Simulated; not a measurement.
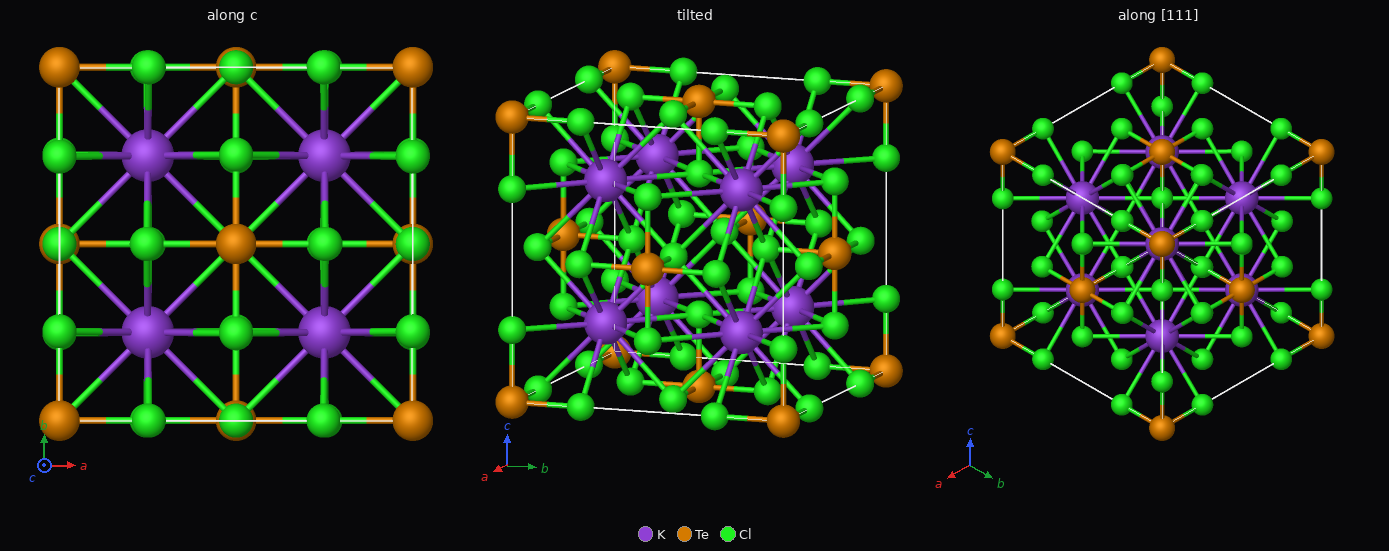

The figure gives a ball-and-stick picture of the atoms, viewed along the c axis, slightly off an axis and along [111]. Lines trace the edges of the conventional unit cell.

The composition is K2TeCl6.

Question: What does the coordination shell of Cl look like?

Answer: Four K and one Te in a distorted square pyramidal arrangement.

Question: Describe the environment of the K atoms.

Answer: Twelve Cl in a cuboctahedral arrangement.

Question: What extended units do the bonds make?

Answer: With all bonds counted the structure is a three-dimensional framework. Leaving out the bonds to K, what remains is separate TeCl6 groups.

Its origin is a structure listed in the Materials Project. Earlier steps of the study may have refined or changed the cell and positions. A calculation with the program used it as input.

Timing: the r2SCAN+rVV10 single point behind this (9 atoms in its input) took 40 s of wall time on 4 threads of Intel Xeon at 2.5 GHz (Skylake/Cascade Lake), with a peak memory of 1.7 GiB. The host was shared, so the time is rough. The program was a development build.
